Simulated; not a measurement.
**Single-point calculation, with input and output: Ge$_{48}$Si (part 1 of 2)**

Ge$_{48}$Si (defect cell, 49 atoms in the cell), computed with DFT PBE, scalar-relativistic, plane waves, PAW, spin-polarised.

The structure derives from a Materials Project entry. Figures and captions count atoms from 1; the log counts them from 0 in places.

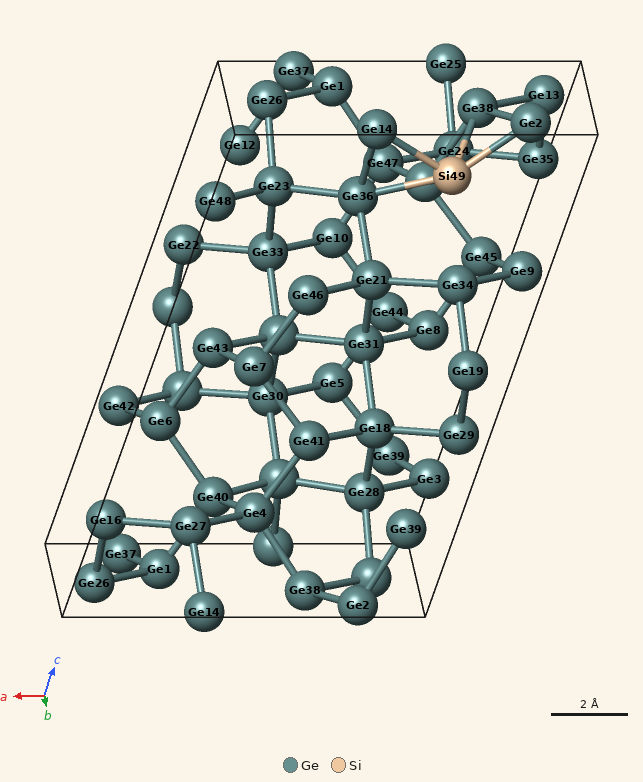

**Figure 1.** The input geometry (ball-and-stick view of the cell of the calculation, seen at an oblique angle; atoms are numbered from 1 in the order of the input). An atom can appear more than once, as a periodic image.

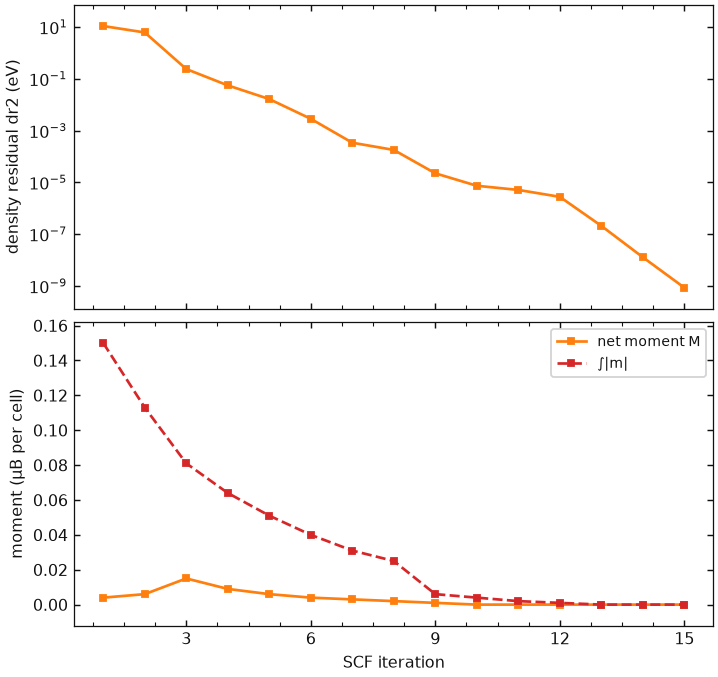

**Figure 2.** Convergence of the self-consistent field: density residual dr2 and magnetic moment against the SCF iteration. The residual falls at every step. The net moment stays at 0.0 μB per cell, and ∫|m| falls to zero.

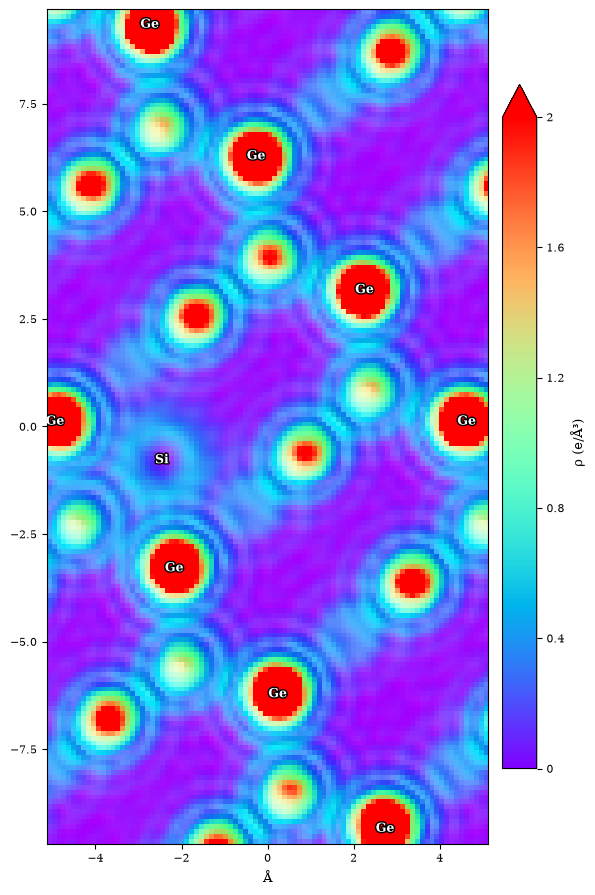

**Figure 3.** Valence electron density on the (101) plane of the calculation cell. Si–Ge (2.54 Å): ρ is about 0.43 e/Å³ halfway, with its minimum of 0.35 e/Å³ about 1.1 Å from Si. Si–Ge (2.64 Å): the density is about 0.35 e/Å³ at the midpoint, with its minimum of 0.32 e/Å³ about 1.2 Å from Si. The density dies away to nearly zero in the voids. The plotted fields are those of the smooth pseudo-waves, so they aren't physical inside the PAW spheres.

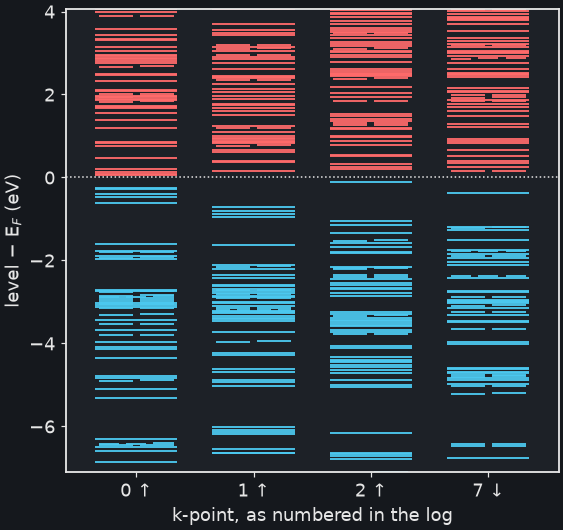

**Figure 4.** Kohn–Sham levels near the Fermi level (dotted) at the few k-points that the log prints; levels within 0.02 eV of each other stand side by side. The system is metallic on the full mesh.

The input and output of the run follow.

Input file
```yaml
crystal:
  lattice:
    - [-5.996379, 3.462011, 6.599378]
    - [5.996379, -3.462011, 6.599378]
    - [5.996379, 10.386033, -6.599378]
  atoms:
    - { symbol: Ge, position: [0.7036457535, 0.3619033415, 0.0031298614] }
    - { symbol: Ge, position: [0.182724149, 0.8785064218, 0.0064166487] }
    - { symbol: Ge, position: [0.029833016, 0.1980121096, 0.1652462775] }
    - { symbol: Ge, position: [0.5372239732, 0.6993969397, 0.17128268] }
    - { symbol: Ge, position: [0.3713374629, 0.0313987373, 0.338774318] }
    - { symbol: Ge, position: [0.86710444, 0.5324395039, 0.3357021935] }
    - { symbol: Ge, position: [0.7018114969, 0.8606006237, 0.498402843] }
    - { symbol: Ge, position: [0.1982855998, 0.36356177, 0.4978337105] }
    - { symbol: Ge, position: [0.0380929512, 0.6965720667, 0.6707061764] }
    - { symbol: Ge, position: [0.5331910556, 0.194157368, 0.663264064] }
    - { symbol: Ge, position: [0.371208894, 0.5130040001, 0.827906611], spin: 0.2 }
    - { symbol: Ge, position: [0.8602811281, 0.0338974184, 0.8315008622] }
    - { symbol: Ge, position: [0.1222048113, 0.4526540268, -0.0012063638] }
    - { symbol: Ge, position: [0.6062686882, 0.9366474519, 0.0016158104], spin: 0.2 }
    - { symbol: Ge, position: [0.4541666662, 0.2932623594, 0.1792831849] }
    - { symbol: Ge, position: [0.9491448697, 0.7800010428, 0.1688783914] }
    - { symbol: Ge, position: [0.7865337575, 0.116351886, 0.3351114083] }
    - { symbol: Ge, position: [0.2794702142, 0.613177453, 0.3323747408] }
    - { symbol: Ge, position: [0.1188237865, 0.9463490416, 0.5027327516] }
    - { symbol: Ge, position: [0.615669562, 0.4502539467, 0.5009973404] }
    - { symbol: Ge, position: [0.4529675761, 0.7789006397, 0.6651931569] }
    - { symbol: Ge, position: [0.9460189512, 0.2768658703, 0.6623934978] }
    - { symbol: Ge, position: [0.7950493179, 0.6050762835, 0.8332478526] }
    - { symbol: Ge, position: [0.2766571185, 0.1178701921, 0.8323207342] }
    - { symbol: Ge, position: [0.3782159295, 0.0739952951, 0.0064211759] }
    - { symbol: Ge, position: [0.8914827066, 0.5497667457, 0.0031378937] }
    - { symbol: Ge, position: [0.7221599014, 0.8843651493, 0.1712968346] }
    - { symbol: Ge, position: [0.2174968551, 0.385711528, 0.1652628396] }
    - { symbol: Ge, position: [0.0535300061, 0.7189068323, 0.3357132942] }
    - { symbol: Ge, position: [0.5576401722, 0.2177471383, 0.3387753508] }
    - { symbol: Ge, position: [0.3845366297, 0.549844849, 0.4978357524] }
    - { symbol: Ge, position: [0.8880783424, 0.0468913569, 0.4984101459] }
    - { symbol: Ge, position: [0.7193733728, 0.3803588921, 0.6632608682] }
    - { symbol: Ge, position: [0.2244114492, 0.8829020625, 0.6707136977] }
    - { symbol: Ge, position: [0.0478633337, 0.2214850834, 0.8314994827] }
    - { symbol: Ge, position: [0.5652200127, 0.7070108256, 0.8279227224], spin: 0.2 }
    - { symbol: Ge, position: [0.7963976762, 0.1268308405, -0.0012066591] }
    - { symbol: Ge, position: [0.3152353084, 0.6455812254, 0.0016087005], spin: 0.2 }
    - { symbol: Ge, position: [0.1363267061, 0.975375748, 0.1792838194] }
    - { symbol: Ge, position: [0.6391670782, 0.4699973537, 0.1688733218] }
    - { symbol: Ge, position: [0.4690593504, 0.7988355271, 0.3351008462] }
    - { symbol: Ge, position: [0.9695010789, 0.3031615433, 0.3323673829] }
    - { symbol: Ge, position: [0.8066746013, 0.6341713189, 0.5027197296] }
    - { symbol: Ge, position: [0.3010432605, 0.1355921058, 0.5009926836] }
    - { symbol: Ge, position: [0.1365748315, 0.4624932824, 0.6651840778] }
    - { symbol: Ge, position: [0.6358122791, 0.966637089, 0.6623846862] }
    - { symbol: Ge, position: [0.4784410672, 0.2884829564, 0.833246447] }
    - { symbol: Ge, position: [0.9647359962, 0.8059301261, 0.832317066] }
    - { symbol: Si, position: [0.3369728622, 0.7975097685, 0.8842197499], spin: 0.2 }
magnetization:
  spin_polarized: true
basis:
  ecutwfc: 420
  fft_grid_basis: typed
kpoints:
  mp_grid: { grid: [2, 2, 2] }
hamiltonian:
  xc: pbe
  pseudopotentials: { kind: paw }
scf:
  occupations: { method: gaussian, width: 0.05 }
output:
  forces: true
  stress: false
  eigenvalues: true
  bader: true
  write_density: true
  volumetric_format: npy
  populations: true
```

Launch command:
```bash
dft run input.yaml --threads 8 --pin off --max-ram 16384MiB --backend cpu --events-out ev --progress --plain --runs-dir out
```

What the program printed
```
Engine: dft, aarch64-unknown-linux-gnu
Pseudopotentials: kind: paw
Pseudopotential: Ge, paw, valence charge 14, recommended cutoff 420 eV (normal), Ge.paw
Pseudopotential: Si, paw, valence charge 4, recommended cutoff 420 eV (normal), Si.paw
Functional definition: PBE
  parameter kappa = 0.804
  parameter beta = 0.06672455060314922
  exchange = pbe_x(kappa = kappa, mu = beta*pi^2/3)
  correlation = pbe_c(beta = beta)
Crystal: 49 atoms, lattice volume = 1096.000 Å³
Basis set: ecut = 420 eV, 21365 PW (Γ), exchange–correlation on 128×128×192 points (8 copies of the dense FFT grid, shifted against one another)
Bands: 407, of which v1, the nominal top of the filled ones, is band 338 counted from 1 (337 counted from 0)
Symmetry: 1 space group operations
Space group: P1 (ITA 1), of the structure as read, at distance tolerance 1.0e-4 Å
Magnetic group: BNS 1.1 (UNI 1), of the structure as read, at distance tolerance 1.0e-4 Å
k-points: 8
Non-local potential: Ge, projectors of the file, l = 0: 2, l = 1: 2, l = 2: 3, l = 3: 1
Non-local potential: Si, projectors of the file, l = 0: 2, l = 1: 2, l = 2: 2
PAW form: soft (Blöchl's): semilocal exchange-correlation on the pseudo side does not see the compensation charge
PAW one-centre angular grid: Ge, 590 points (default); XC on 64 Gauss nodes
PAW one-centre angular grid: Si, 110 points (default); XC on 64 Gauss nodes
Initial density: superposition of atomic densities (chi_scale 0.1, normalization cell)
Starting moments: Σ|m| = 1 μB on 5 of 49 sites
Initial wavefunctions: pseudopotential atomic-orbital guess
Functional: x = pbe(κ = 0.804, μ = 0.2195149727645171), c = pbe(β = 0.06672455060314922)
iter 1 solved again at ethr=1.62e-3 eV; its pass at ethr=3.10e-3 eV (dr2=1.10e1 eV) is discarded
SCF iter   1: F=—  HF=-206791.338752 eV  |F-HF|=—  |Δ(HF+E_count)|=         —  Δρ=1.78e-2 (↑1.74e-2 ↓1.78e-2)  dr2=1.10e1  dr2_m=3.15e-1  M=0.004 μB ∫|m|=0.150 μB  β_m=0.30  ethr=1.62e-3  ⟨swp⟩=1.5  Hψ=30816  notcnv=0
preconditioner: auto → Resta (q_TF=auto, 2.517 Å⁻¹)  ε∞=2.7  [insulator: Δε(μ)=0.180 eV  Ē_g=22.205 eV  σ=0.050 eV  W_gap=0.99  n_scr=300 (ndim 8)  ℏωp=29.2 eV  f_vac=0.007  D(μ)=0.36/eV (n_scr^D=0)  ε∞_Penn≈2.7]
spin=Collinear: Resta preconditioning applied to the charge; magnetization (m = ρ↑ − ρ↓) channel mixes plain (no charge-response kernel on spin).
SCF iter   2: F=—  HF=-206790.792189 eV  |F-HF|=—  |Δ(HF+E_count)|=   5.47e-1  Δρ=1.34e-2 (↑1.31e-2 ↓1.34e-2)  dr2=6.22e0  dr2_m=1.57e-1  M=0.006 μB ∫|m|=0.113 μB  β_m=0.30  ethr=1.62e-3  ⟨swp⟩=1.1  Hψ=6513  notcnv=0
SCF iter   3: F=—  HF=-206790.077215 eV  |F-HF|=—  |Δ(HF+E_count)|=   7.15e-1  Δρ=3.50e-3 (↑3.09e-3 ↓3.50e-3)  dr2=2.40e-1  dr2_m=7.78e-2  M=0.015 μB ∫|m|=0.081 μB  β_m=0.30  ethr=9.20e-4  ⟨swp⟩=3.5  Hψ=7862  notcnv=0
SCF iter   4: F=—  HF=-206790.089960 eV  |F-HF|=—  |Δ(HF+E_count)|=   1.27e-2  Δρ=2.24e-3 (↑2.19e-3 ↓2.24e-3)  dr2=5.62e-2  dr2_m=3.87e-2  M=0.009 μB ∫|m|=0.064 μB  β_m=0.30  ethr=3.55e-5  ⟨swp⟩=2.0  Hψ=8562  notcnv=0  defer=3
SCF iter   5: F=—  HF=-206790.123014 eV  |F-HF|=—  |Δ(HF+E_count)|=   3.31e-2  Δρ=1.51e-3 (↑1.51e-3 ↓1.51e-3)  dr2=1.66e-2  dr2_m=1.93e-2  M=0.006 μB ∫|m|=0.051 μB  β_m=0.30  ethr=8.32e-6  ⟨swp⟩=2.0  Hψ=7426  notcnv=0  defer=3
SCF iter   6: F=—  HF=-206790.146078 eV  |F-HF|=—  |Δ(HF+E_count)|=   2.31e-2  Δρ=1.01e-3 (↑1.01e-3 ↓1.00e-3)  dr2=2.87e-3  dr2_m=9.59e-3  M=0.004 μB ∫|m|=0.040 μB  β_m=0.30  ethr=2.46e-6  ⟨swp⟩=2.0  Hψ=7718  notcnv=0  defer=3
SCF iter   7: F=—  HF=-206790.150480 eV  |F-HF|=—  |Δ(HF+E_count)|=   4.40e-3  Δρ=6.95e-4 (↑6.95e-4 ↓6.94e-4)  dr2=3.42e-4  dr2_m=4.78e-3  M=0.003 μB ∫|m|=0.031 μB  β_m=0.30  ethr=4.24e-7  ⟨swp⟩=2.0  Hψ=7720  notcnv=0  defer=3
Mixer restart at iter 7: flushing history
spin-set hold released at iteration 7 (site moments contracting): the magnetisation degrees of freedom join the quasi-Newton model from the next iteration; the mixer history was flushed
SCF iter   8: F=—  HF=-206790.151013 eV  |F-HF|=—  |Δ(HF+E_count)|=   5.34e-4  Δρ=4.93e-4 (↑4.93e-4 ↓4.89e-4)  dr2=1.80e-4  dr2_m=2.39e-3  M=0.002 μB ∫|m|=0.025 μB  β_m=0.65  ethr=5.06e-8  ⟨swp⟩=2.0  Hψ=7250  notcnv=0  defer=3
SCF iter   9: F=—  HF=-206790.151822 eV  |F-HF|=—  |Δ(HF+E_count)|=   8.09e-4  Δρ=2.44e-5 (↑2.44e-5 ↓2.04e-5)  dr2=2.25e-5  dr2_m=2.53e-6  M=0.001 μB ∫|m|=0.006 μB  β_m=0.65  ethr=2.66e-8  ⟨swp⟩=2.6  Hψ=11537  notcnv=0  defer=3
SCF iter  10: F=—  HF=-206790.152307 eV  |F-HF|=—  |Δ(HF+E_count)|=   4.85e-4  Δρ=1.43e-5 (↑1.21e-5 ↓1.43e-5)  dr2=7.43e-6  dr2_m=1.01e-6  M=0.000 μB ∫|m|=0.004 μB  β_m=0.81  ethr=3.33e-9  ⟨swp⟩=2.0  Hψ=11622  notcnv=0  defer=63
SCF iter  11: F=—  HF=-206790.152322 eV  |F-HF|=—  |Δ(HF+E_count)|=   1.50e-5  Δρ=7.35e-6 (↑7.35e-6 ↓6.47e-6)  dr2=5.13e-6  dr2_m=2.23e-7  M=0.000 μB ∫|m|=0.002 μB  β_m=0.87  ethr=1.10e-9  ⟨swp⟩=2.4  Hψ=7858  notcnv=0  defer=190
SCF iter  12: F=—  HF=-206790.152326 eV  |F-HF|=—  |Δ(HF+E_count)|=   4.25e-6  Δρ=3.65e-6 (↑3.65e-6 ↓3.43e-6)  dr2=2.78e-6  dr2_m=3.02e-8  M=0.000 μB ∫|m|=0.001 μB  β_m=0.72  ethr=7.59e-10  ⟨swp⟩=2.1  Hψ=11563  notcnv=0  defer=190
SCF iter  13: F=—  HF=-206790.152327 eV  |F-HF|=—  |Δ(HF+E_count)|=   2.87e-7  Δρ=1.57e-6 (↑1.47e-6 ↓1.57e-6)  dr2=2.10e-7  dr2_m=4.96e-9  M=0.000 μB ∫|m|=0.000 μB  β_m=0.60  ethr=4.11e-10  ⟨swp⟩=2.0  Hψ=7715  notcnv=0  defer=190
SCF iter  14: F=—  HF=-206790.152327 eV  |F-HF|=—  |Δ(HF+E_count)|=   4.26e-8  Δρ=4.72e-7 (↑4.43e-7 ↓4.72e-7)  dr2=1.29e-8  dr2_m=1.26e-9  M=0.000 μB ∫|m|=0.000 μB  β_m=0.69  ethr=1.48e-11  ⟨swp⟩=6.0  Hψ=22095  notcnv=0
SCF iter  15: F=-206790.152327 eV  HF=-206790.152327 eV  |F-HF|=5.53e-10  |Δ(HF+E_count)|=   9.72e-9  Δρ=2.14e-7 (↑2.03e-7 ↓2.14e-7)  dr2=8.61e-10  dr2_m=3.70e-10  M=0.000 μB ∫|m|=0.000 μB  ethr=1.91e-12  ⟨swp⟩=3.0  Hψ=13539  notcnv=0
SCF 1 converged in 15 iterations: F = -206790.152327 eV  dr2 = 8.61e-10
  greatest PAW one-centre occupation: 0.998 electrons in one spin orbital (limit 2), on the Ge atom at site 24 (counted from 0), in its partial waves of l = 2
WARN: the starting moments were not kept: the SCF closed with an absolute magnetisation of 8.5e-5 μB, where they sum to 1 μB in size (5 sites). That is at most 0.1 of that sum. Measured as dr2_m measures the in/out step, that magnetisation stands 1.2e-10 eV from none, at or under the dr2_threshold of 1.0e-7 eV: it is no larger than a step whose dr2_m would equal this threshold. The system may hold no moment; this SCF shows only that its start led to no more than that. To try another start: raise the starting moments (crystal.atoms[].spin, magnetization.per_species, magnetization.initial_magnetization, or on a non-collinear deck that types none of these the spinor_matrix: blocks that start its atoms; where the total moment is fixed, keep their sum and leave initial_magnetization as it is; typed ones take the place of any that the run laid by itself, positive ones on a crystal's lanthanoids without a Hubbard term where scf.initial_density.shell_occupations: [] is typed) or, if the notice of its spin-set hold's release reads "site moments contracting" or "site moments show no strong build", lengthen the hold (scf.mixing.spin_hold: { on: { confirm: 4 } }). Each may lead to a state that holds a moment. A second SCF, from the converged charge density, with the starting moments and any scf.initial_density.shell_occupations laid on it anew, would have followed, and was not run: the deck does not ask for one (magnetization.retry_lost_moments is false, the default). To let it run, set magnetization.retry_lost_moments: true and run the deck again, where that key's refused combinations let it; where memory then withholds it, that run's warning says so.
SCF converged after 15 iterations
Magnetization: 0.0000 μB (338.0000 up, 338.0000 down)
Absolute magnetization: 0.0001 μB (∫|ρ↑−ρ↓|, with the PAW one-centre terms)
Spin contamination: 0.0000 ħ² per cell (⟨S²⟩ above its minimum at these occupations)
Per-site moments (μB) at R_I (Å): [(1.2429850162749218e-7, 1.008496025094399), (8.185166941482985e-7, 1.004878204318139), (4.250699549684114e-7, 1.0070248589184736), (2.537047659004232e-7, 1.0057989289599611), (-1.2494226221895815e-7, 1.0060303998235205), (-1.5158461876156789e-7, 1.0053816640077204), (-1.3260946672934867e-7, 1.0065923695203125), (2.220100479178437e-8, 1.0072994721241768), (-3.440916771732564e-8, 1.0140697595533799), (-1.9896699559275288e-7, 1.0015638545332972), (-3.290470533825109e-7, 1.004972170822452), (7.546334001155693e-8, 1.0064570365934467), (1.2756549181009524e-6, 1.0090803047196395), (-1.5151594361939938e-6, 1.0093127846591152), (3.0160914280888954e-7, 1.0048784789049867), (1.033370485613847e-7, 1.0058094158788793), (-1.2032599067543424e-7, 1.0080232371607722), (1.900155690597375e-7, 1.0053710940929348), (1.573152568568476e-7, 1.0065781099638202), (-3.684779573965852e-8, 1.0062216745824568), (6.053975473019436e-7, 1.0106477266909386), (3.5252092456672465e-7, 1.0015560228520222), (2.611947758435171e-8, 1.0049454834030989), (4.6687389989214106e-8, 1.0073603248083205), (8.164407510610629e-7, 1.0048784789049867), (1.2580905294075065e-7, 1.0084957636209888), (2.54750974423069e-7, 1.0058094158788793), (4.25201258123196e-7, 1.0070087177103901), (-1.5131128523500683e-7, 1.0053710940929348), (-1.2435778239368128e-7, 1.0060291858319939), (2.2347638750096994e-8, 1.0072992640908716), (-1.3342746289512388e-7, 1.0065781099638202), (-1.978415774888899e-7, 1.0015560228520222), (-3.352116669908803e-8, 1.014061636554758), (7.67415334021404e-8, 1.0064628804179587), (-3.2747118932928314e-7, 1.0049454834030989), (1.2744168306083544e-6, 1.0090827448790594), (-1.516043706283346e-6, 1.0093284388794552), (3.003776531541757e-7, 1.004878204318139), (1.0202840215362592e-7, 1.0057989289599611), (-1.2198421996254083e-7, 1.0080226371163663), (1.9114067923526041e-7, 1.0053816640077204), (1.5767524438570325e-7, 1.0065923695203125), (-3.653820339786733e-8, 1.0062172928828004), (6.035734482703686e-7, 1.0106420935610096), (3.5329911853061913e-7, 1.0015638545332972), (2.7195391071600825e-8, 1.004972170822452), (4.742622527257104e-8, 1.0073723650354345), (-2.122199603450971e-6, 1.0487928829678044)]
Free energy (F): -206790.152327 eV
Harris-Foulkes:  -206790.152327 eV  (|F-HF|=5.53e-10)
Internal energy: -206790.150677 eV  (E = F + TS)
E sigma→0 (E₀):  -206790.151502 eV
Entropy (-TS):   -0.001650 eV (-0.034 meV/atom)
Fermi energy:    9.000470 eV
--- Per-component energies (eV) ---
  E_band       = -7098.177531
  E_kinetic    = 5399.173364
  E_local      = -118697.403138  (includes V_loc(G=0)·N_el)
  E_nonlocal   = 20113.126588
  E_hartree    = 52126.572479
  E_xc         = -3688.383347
  E_vxc        = -3155.519299  (∫ρ·V_xc dr)
  E_paw        = -97459.459064  (= ΣΔE_a)
  E_vpaw       = -15010.715309  (= ΣTr[D̂ρ^β])
  E_aug_tail   = 0.016229  (compensation charges beyond the density's cutoff)
  E_ewald      = -64583.793788
  E_smearing   = -0.001650  (= −TS)
  E_closure    = -0.000000  (closes the sum)
  Σ components = -206790.152327   (vs F -206790.152327, Δ=0.00e0)
```

Timing: a run of the calculation behind this (49 atoms in its input) took 3.9 min of wall time on 8 threads of Arm Neoverse V2, with a peak memory of 12 GiB. The host was shared, so the time is rough. The program was a development build.
